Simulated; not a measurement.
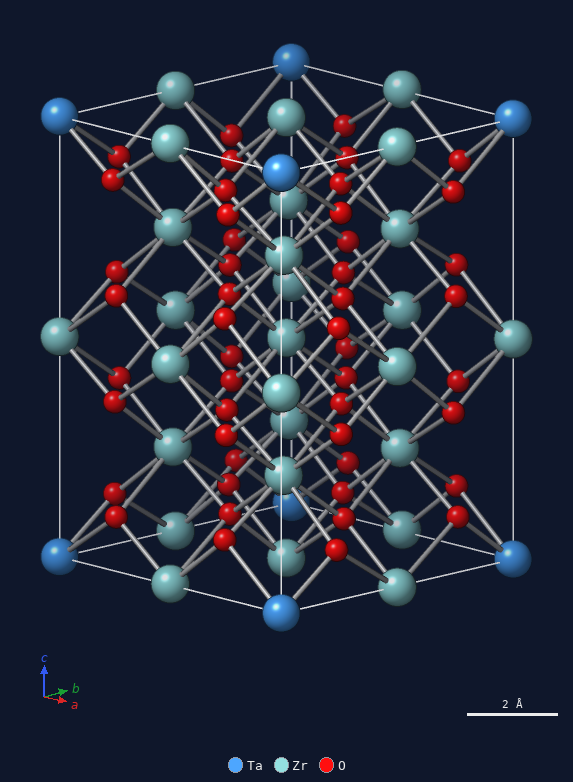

*The input geometry (ball-and-stick view of the cell of the calculation, seen at an oblique angle). An atom can appear more than once, as a periodic image.*

# Single-point calculation of Zr₁₅TaO₃₂ (part 1 of 2)

- system: Zr₁₅TaO₃₂ (defect cell, 48 atoms in the cell)
- method: DFT PBE, scalar-relativistic, plane waves, PAW, spin-polarised

The structure derives from an entry of the Crystallography Open Database.

## The input
```yaml
crystal:
  lattice:
    - [3.5961, -3.5961, -5.177]
    - [3.5961, -3.5961, 5.177]
    - [-7.1922, -7.1922, 0.0]
  atoms:
    - { symbol: Ta, position: [-0.0004570357, 0.0002227461, 0.0002877121], spin: 0.21 }
    - { symbol: Zr, position: [0.4999119645, 0.499621694, 0.0003818654], spin: 0.01 }
    - { symbol: Zr, position: [0.75085531, 0.7494850375, 0.7493253599], spin: 0.01 }
    - { symbol: Zr, position: [0.2495784037, 0.2496310357, 0.7496055927], spin: 0.01 }
    - { symbol: Zr, position: [0.5002027587, 0.4996240028, 0.5002979174], spin: 0.01 }
    - { symbol: Zr, position: [9.9896e-06, 0.0002226579, 0.5003259227], spin: 0.01 }
    - { symbol: Zr, position: [0.2501858895, 0.2491741852, 0.2512576432], spin: 0.01 }
    - { symbol: Zr, position: [0.7499743858, 0.7505183652, 0.2510280133], spin: 0.01 }
    - { symbol: Zr, position: [0.749461039, 0.2513436563, 0.7501520619] }
    - { symbol: Zr, position: [0.250442098, 0.748163289, 0.750029025] }
    - { symbol: Zr, position: [0.5000544168, -0.0002967501, 0.5016730763] }
    - { symbol: Zr, position: [0.0001278798, 0.5001168514, 0.4989376207] }
    - { symbol: Zr, position: [0.2516894575, 0.7493509644, 0.2505872986] }
    - { symbol: Zr, position: [0.7485398748, 0.2502275284, 0.250533028] }
    - { symbol: Zr, position: [-1.89268e-05, 0.499831083, -0.0021546632] }
    - { symbol: Zr, position: [0.4997237625, -0.0005761195, 0.0028878602] }
    - { symbol: O, position: [0.7849083041, 0.9752177569, 0.8803173044] }
    - { symbol: O, position: [0.2776912328, 0.4772981799, 0.8761637521] }
    - { symbol: O, position: [0.5226923746, 0.7240675987, 0.6237526103] }
    - { symbol: O, position: [0.0224325235, 0.2251401178, 0.6226113989] }
    - { symbol: O, position: [0.2761471025, 0.4774037173, 0.3766162949] }
    - { symbol: O, position: [0.7750027814, 0.9776323181, 0.3780466612] }
    - { symbol: O, position: [0.023969493, 0.2146845498, 0.1204823885] }
    - { symbol: O, position: [0.5220402316, 0.7220005368, 0.1244343519] }
    - { symbol: O, position: [0.5208871279, 0.2172957896, 0.872202702] }
    - { symbol: O, position: [0.0209230558, 0.7213909749, 0.8710841575] }
    - { symbol: O, position: [0.2775069164, 0.9792410181, 0.6310036856] }
    - { symbol: O, position: [0.7771575631, 0.4784798858, 0.6274834912] }
    - { symbol: O, position: [0.0206056979, 0.7223401099, 0.3693642842] }
    - { symbol: O, position: [0.5213320859, 0.2228172116, 0.3731660341] }
    - { symbol: O, position: [0.781693941, 0.478697773, 0.1282352877] }
    - { symbol: O, position: [0.2774206994, 0.9785373834, 0.129016199] }
    - { symbol: O, position: [0.9783962319, 0.2769584246, 0.8722183238] }
    - { symbol: O, position: [0.4787158096, 0.7814782048, 0.8721855453] }
    - { symbol: O, position: [0.7226597889, 0.0205447287, 0.6307948942] }
    - { symbol: O, position: [0.223155624, 0.5210828941, 0.6274905531] }
    - { symbol: O, position: [0.4789859889, 0.7771326091, 0.3727934058] }
    - { symbol: O, position: [0.9794032429, 0.27755884, 0.3698053981] }
    - { symbol: O, position: [0.2180488115, 0.5208068731, 0.1284392585] }
    - { symbol: O, position: [0.7223791075, 0.0211074064, 0.1286803582] }
    - { symbol: O, position: [0.7216899697, 0.5215592577, 0.8757712143] }
    - { symbol: O, position: [0.2146629305, 0.023675901, 0.8804876215] }
    - { symbol: O, position: [0.4775840835, 0.2757334116, 0.6241703821] }
    - { symbol: O, position: [0.9774941768, 0.7746635889, 0.6219736651] }
    - { symbol: O, position: [0.2252558944, 0.0223931195, 0.3784238631] }
    - { symbol: O, position: [0.7241399651, 0.5225124342, 0.3765581108] }
    - { symbol: O, position: [0.9754939059, 0.7845836176, 0.1196013185] }
    - { symbol: O, position: [0.4777625581, 0.2774388832, 0.1246339988] }
magnetization:
  spin_polarized: true
basis:
  ecutwfc: 420
  fft_grid_basis: typed
kpoints:
  mp_grid: { grid: [2, 2, 1] }
hamiltonian:
  xc: pbe
  pseudopotentials: { kind: paw }
scf:
  occupations: { method: gaussian, width: 0.05 }
  n_extra_bands: 18
output:
  forces: true
  stress: false
  eigenvalues: true
  bader: false
  write_density: false
  volumetric_format: npy
  populations: true
  band_densities:
    - { e_range: [-0.25, 0.25] }
    - { e_range: [-1.2, 0.0] }
    - { e_range: [0.0, 1.2] }
  dos:
    e_range: [-30, 8]
    de: 0.02
    method: { smearing: { sigma: 0.03, scheme: gaussian } }
    projected: { site_lists: { O: [O], Ta: [Ta], Zr: [Zr] } }
checkpoint:
  read: start.run
  write: ck
  compress: false
  write_wavefunctions: false
  write_every: 100000
```

Run as:
```bash
dft run input.yaml --threads 4 --pin off --max-ram 10240MiB --backend cpu --events-out ev --progress --plain --runs-dir out
```

## The program's output
```
Warning: the band count 211 (scf.n_extra_bands) hosts the net moment |M| = 0.2800 μB (N_el = 385) but caps the reachable moment at 2·n_bands − N_el = 37.0000 μB, below the 241 bands that the automatic rule leaves for it — a moment growing past the seed, or the majority channel's smearing tail, pins there with fewer empty majority states than that count leaves; raise or omit scf.n_extra_bands unless the cap is intended
Warning: checkpoint.read: spin seed differs: saved dba0928e64fc…, current 688850b8067a…; the loaded state replaces the seed-built initial guess (but the starting_ns of a DFT+U solve that opens without the state's occupation matrices), so the run may converge into the producing seed's basin, or, where the symmetry group that follows from this deck's starting moments and starting_ns does not hold the saved magnetisation, lose that magnetisation at its first build. Where atoms have moved since the state was saved, this difference can also decide whether moments are moved with them. A self-consistent run of this deck without the state starts from its starting moments and, under a DFT+U term, its starting_ns
scf.n_extra_bands = 18 over 193 filled bands (N_el = 385.0): the run solves 211 bands
Engine: dft, aarch64-unknown-linux-gnu
Pseudopotentials: kind: paw
Pseudopotential: Ta, paw, valence charge 13, recommended cutoff 420 eV (normal), Ta.paw
Pseudopotential: Zr, paw, valence charge 12, recommended cutoff 420 eV (normal), Zr.paw
Pseudopotential: O, paw, valence charge 6, recommended cutoff 420 eV (normal), O.paw
Functional definition: PBE
  parameter kappa = 0.804
  parameter beta = 0.06672455060314922
  exchange = pbe_x(kappa = kappa, mu = beta*pi^2/3)
  correlation = pbe_c(beta = beta)
Crystal: 48 atoms, lattice volume = 535.589 Å³
Basis set: ecut = 420 eV, 10397 PW (Γ), exchange–correlation on 100×100×144 points (8 copies of the dense FFT grid, shifted against one another)
Bands: 211, of which v1, the nominal top of the filled ones, is band 193 counted from 1 (192 counted from 0)
Symmetry: 1 space group operations
Space group: P1 (ITA 1), of the structure as read, at distance tolerance 8.1e-5 Å
Magnetic group: BNS 1.1 (UNI 1), of the structure as read, at distance tolerance 8.1e-5 Å
k-points: 4
Non-local potential: Ta, projectors of the file, l = 0: 3, l = 1: 2, l = 2: 2, l = 3: 1
Non-local potential: Zr, projectors of the file, l = 0: 3, l = 1: 2, l = 2: 2, l = 3: 2
Non-local potential: O, projectors of the file, l = 0: 2, l = 1: 2, l = 2: 1
PAW form: soft (Blöchl's): semilocal exchange-correlation on the pseudo side does not see the compensation charge
PAW one-centre angular grid: Ta, 590 points (default); XC on 64 Gauss nodes
PAW one-centre angular grid: Zr, 590 points (default); XC on 64 Gauss nodes
PAW one-centre angular grid: O, 110 points (default); XC on 64 Gauss nodes
Initial density: read from a saved state, or passed on in memory by an earlier SCF of this step, an earlier step, the calling program or the single point that the run made first
Stability of the state it starts from, as read at its close in the collinear treatment: not read negative (Ritz values of 1 − χ₀K, real part plus size of imaginary part, from 0.94 to 0.98, by its mixing steps under no symmetry); its run was given moments
Starting moments: Σ|m| = 0.28 μB on 8 of 48 sites; this step starts from the density that it was given
Initial wavefunctions: pseudopotential atomic-orbital guess
Functional: x = pbe(κ = 0.804, μ = 0.2195149727645171), c = pbe(β = 0.06672455060314922)
iter 1 solved again at ethr=6.67e-9 eV; its pass at ethr=3.10e-3 eV (dr2=2.57e-5 eV) is discarded
SCF iter   1: F=—  HF=-90927.522598 eV  |F-HF|=—  |Δ(HF+E_count)|=         —  Δρ=2.59e-7 (↑2.59e-7 ↓1.60e-7)  dr2=1.63e-9  dr2_m=7.09e-11  M=0.667 μB ∫|m|=0.731 μB  β_m=0.30  ethr=6.67e-9  ⟨swp⟩=7.2  Hψ=13151  notcnv=0
preconditioner: auto → Kerker (q_TF=auto, 2.582 Å⁻¹)  [metal: Δε(μ)=0.037 eV  Ē_g=15.659 eV  σ=0.050 eV  W_gap=0.40  n_scr=144 (ndim 8)  ℏωp=29.9 eV  f_vac=0.018  D(μ)=9.85/eV (n_scr^D=48)]
spin=Collinear: Kerker preconditioning applied to the charge; magnetization (m = ρ↑ − ρ↓) channel mixes plain (no charge-response kernel on spin).
SCF iter   2: F=-90927.522599 eV  HF=-90927.522599 eV  |F-HF|=1.02e-10  |Δ(HF+E_count)|=   7.53e-7  Δρ=1.74e-7 (↑1.74e-7 ↓1.26e-7)  dr2=9.84e-10  dr2_m=2.04e-11  M=0.667 μB ∫|m|=0.731 μB  ethr=1.00e-12  ⟨swp⟩=5.8  Hψ=5065  notcnv=0
SCF 1 converged in 2 iterations: F = -90927.522599 eV  dr2 = 9.84e-10
  greatest PAW one-centre occupation: 0.999 electrons in one spin orbital (limit 2), on the Ta atom at site 0 (counted from 0), in its partial waves of l = 0
NSCF: frozen V_eff on 4 k-points
SCF converged after 2 iterations
Magnetization: 0.6669 μB (192.8334 up, 192.1666 down)
Absolute magnetization: 0.7337 μB (∫|ρ↑−ρ↓|, with the PAW one-centre terms)
Spin contamination: 0.0045 ħ² per cell (⟨S²⟩ above its minimum at these occupations)
Per-site moments (μB) at R_I (Å): [(0.2080571501822621, 0.818588864379472), (0.006367802375077122, 0.8466831872059438), (0.007646095571963011, 0.8648888930971982), (0.007715312968143304, 0.8643204840546691), (0.007418993159537872, 0.8496983641521205), (0.007409323322709605, 0.847975023512234), (0.007658953600133437, 0.8646211120476132), (0.0077228946303223986, 0.8645026909412364), (0.0032776514687657887, 0.855617100879762), (0.0032818309637049495, 0.8550555188314434), (0.001875332249366622, 0.8595345747270522), (0.0018646121360122003, 0.8596843835129508), (0.0033018951173306808, 0.8548535679079443), (0.0033030447244780615, 0.855626776168204), (0.0044517341953156245, 0.8515934533784566), (0.00444482240709371, 0.8516621150963474), (0.00203123628869375, 0.818588864379472), (-0.00034483237434985883, 0.8467804560837108), (-0.00046239949395187745, 0.8500853574030443), (-0.0004745121084870711, 0.8482156500441614), (-0.00046214576675666664, 0.8496983641521205), (-0.00046862355235480555, 0.8484455738428917), (0.002016700692704043, 0.8186305156909368), (-0.00035381757091237416, 0.8466865841134597), (-0.0005458329173752013, 0.8535600379987067), (0.0007902888566254308, 0.8515934533784566), (-0.0003425910801045681, 0.8558423662342484), (-6.941622881330876e-5, 0.855617100879762), (-0.0003386899327297116, 0.8552363736341453), (-6.534971607379049e-5, 0.855626776168204), (-0.0005562562753870335, 0.8537088659177804), (0.0007630945266310912, 0.8516621150963474), (0.0008483964497749112, 0.8518164369362929), (-0.0005579741989379392, 0.8537466567060666), (-0.00034145281586790997, 0.8559201237992663), (-5.847315598133509e-5, 0.8550555188314434), (-5.529619657309161e-5, 0.8548535679079443), (-0.0003442299586173678, 0.8559948502792719), (-0.0005586059883894793, 0.8537277201346363), (0.0008412556279397117, 0.8517562936231082), (-0.00036244623884308056, 0.8466831872059438), (0.002190915575855413, 0.8189423622019409), (-0.0004691166643531954, 0.849875968619922), (-0.00046182978683564376, 0.8481436457206009), (-0.00046222846972216516, 0.847975023512234), (-0.0004705442123245002, 0.8496990024633466), (0.002179110737094304, 0.8190431566987425), (-0.0003543471375120679, 0.8467456224739197)]
Free energy (F): -90927.522599 eV
Harris-Foulkes:  -90927.522599 eV  (|F-HF|=1.02e-10)
Internal energy: -90927.510281 eV  (E = F + TS)
E sigma→0 (E₀):  -90927.516440 eV
Entropy (-TS):   -0.012318 eV (-0.257 meV/atom)
Fermi energy:    15.349088 eV
--- Per-component energies (eV) ---
  E_band       = -1158.781767
  E_kinetic    = 11043.360362
  E_local      = -18742.864768  (includes V_loc(G=0)·N_el)
  E_nonlocal   = 2684.502874
  E_hartree    = 6215.222004
  E_xc         = -5046.756646
  E_vxc        = -6136.632874  (∫ρ·V_xc dr)
  E_paw        = -57748.929809  (= ΣΔE_a)
  E_vpaw       = -2437.672011  (= ΣTr[D̂ρ^β])
  E_aug_tail   = 0.080469  (compensation charges beyond the density's cutoff)
  E_ewald      = -29332.124766
  E_smearing   = -0.012318  (= −TS)
  E_closure    = 0.000000  (closes the sum)
  Σ components = -90927.522599   (vs F -90927.522599, Δ=0.00e0)
--- Forces (eV/Å), atoms counted from 1 ---
  atom   1  Ta    -0.00313529    -0.00042508    -0.00494809
  atom   2  Zr     0.00768933     0.00320481    -0.00069526
  atom   3  Zr     0.00835828     0.03599418     0.01857714
  atom   4  Zr     0.02723254     0.02005755     0.01143974
  atom   5  Zr    -0.00451808    -0.01122684     0.01090613
  atom   6  Zr    -0.01039457     0.00015487     0.00677764
  atom   7  Zr    -0.01307588    -0.02709641     0.00917238
  atom   8  Zr    -0.02501482    -0.01482868    -0.00741262
  atom   9  Zr     0.01176857     0.00952756     0.00023768
  atom  10  Zr     0.01242565     0.01055217    -0.01165553
  atom  11  Zr    -0.01355877    -0.01832471    -0.00044448
  atom  12  Zr     0.00440385     0.00607677    -0.00313147
  atom  13  Zr    -0.00481790     0.00160002    -0.00453981
  atom  14  Zr    -0.01126586    -0.00886918     0.01308466
  atom  15  Zr     0.00943339    -0.00024566     0.00614756
  atom  16  Zr     0.00243387     0.00321084     0.00007459
  atom  17  O     -0.01545139    -0.04827752     0.00064705
  atom  18  O     -0.00874618     0.00658839     0.01012580
  atom  19  O     -0.00614666    -0.01254491     0.00376077
  atom  20  O     -0.00457502    -0.00222601    -0.01187979
  atom  21  O      0.00302645     0.02041933     0.01386550
  atom  22  O      0.00586921     0.00536277    -0.01000602
  atom  23  O      0.01833875     0.03727354    -0.00165258
  atom  24  O      0.01089950    -0.01038723     0.00760758
  atom  25  O     -0.00316691    -0.01040263     0.00399591
  atom  26  O     -0.01045184    -0.03303894     0.00634546
  atom  27  O      0.00186818     0.00752724    -0.00648308
  atom  28  O     -0.00537496     0.00332961     0.00286942
  atom  29  O      0.00014067    -0.00533708    -0.00090281
  atom  30  O      0.01075007    -0.00311723     0.00021510
  atom  31  O     -0.00302766     0.00513295    -0.00542043
  atom  32  O      0.00883135     0.02637942     0.00516374
  atom  33  O     -0.01864431    -0.00184846    -0.00709768
  atom  34  O     -0.00172388    -0.00408066     0.00074470
  atom  35  O      0.00340926     0.00354758     0.00156079
  atom  36  O     -0.00146598    -0.00650614    -0.00022643
  atom  37  O     -0.00837105     0.00632936    -0.00154880
  atom  38  O     -0.00709145     0.00015400    -0.00442306
  atom  39  O      0.00322984     0.00418952     0.00468264
  atom  40  O      0.02218313     0.00214286    -0.00395371
  atom  41  O      0.00573972    -0.01721116    -0.01374061
  atom  42  O     -0.04195615    -0.01478170    -0.00217452
  atom  43  O     -0.01186809     0.00074469    -0.00766961
  atom  44  O     -0.00342936    -0.00493997    -0.00264143
  atom  45  O      0.00621606     0.00981443    -0.00133600
  atom  46  O      0.01809100     0.00900812    -0.01193586
  atom  47  O      0.03798610     0.00940573    -0.00172363
  atom  48  O     -0.00305271     0.00798819    -0.01035867
  max |Σ_I F_I| component: 3.23e-7 eV/Å
--- Band table (eV; the first three rows and the last of 8) ---
```

Run time: the run behind this (48 atoms in its input, 2 SCF iterations) took 2.7 min on 4 threads of Arm Neoverse V2, with a peak memory of 4.3 GiB. The machine was shared with other jobs. The program was a development build.
